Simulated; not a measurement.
```
Sn O
1.0
     4.64668    0.00000    0.00000
     0.00000    4.64704    0.00000
     0.00000    0.00000    3.18405
Sn O
2 4
Cartesian
  2.3233 2.3235 1.5920
  0.0000 0.0000 0.0000
  1.4187 1.4193 0.0000
  3.7420 0.9042 1.5920
  0.9047 3.7429 1.5920
  3.2280 3.2277 0.0000
```

Space group P4₂/mnm; a structure from a database of computed crystals, not necessarily the ambient phase; computed pressure about 20 GPa in this cell.

The calculation used DFT PBE, scalar-relativistic, plane waves, PAW.

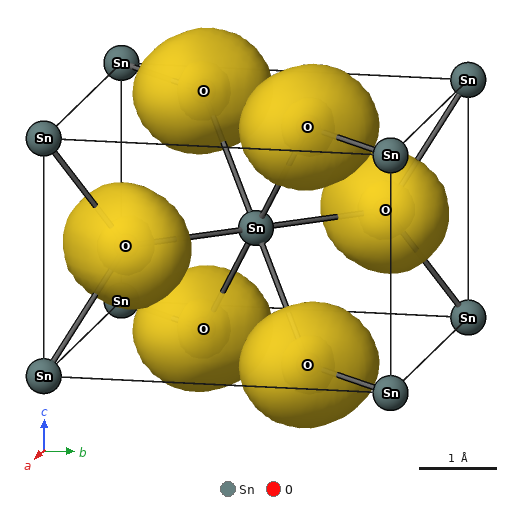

SnO2. Isosurface of the electron localisation function at 0.7 (yellow), seen slightly off an axis. Only the valence region is drawn (cores and ρ < 0.01 e/Å³ removed). Sticks mark near contacts.

Core electrons are frozen (PAW), and the valence fields are smoothed inside the atomic spheres.

Question: Describe the localisation domains.

Answer: At this value the surface marks out four regions wrapped around O (the valence shell of each), counted in one cell of 6 atoms. Any copies at cell faces, edges or corners count once. Profiles from the grid: Sn–O (2.01 Å): the ELF peaks at about 0.80 in the valence shell of O, 0.6 Å from its nucleus, and is about 0.25 at the midpoint; no shared electron pair shows on this line.

Question: Metal or insulator at this level of theory?

Answer: It is gapped, with a Kohn–Sham gap of 1.7 eV on the k-point mesh, an upper bound to the gap of this method.

The run behind this (6 atoms in its input) took 70 s of wall time on one thread of Arm Neoverse V1, with a peak memory of 0.42 GiB. The command was `dft run input.yaml --threads 1 --pin off --max-ram 2560MiB --backend cpu --events-out ev --progress --plain --runs-dir out`. The host was shared, so the time is rough. The program was a development build.
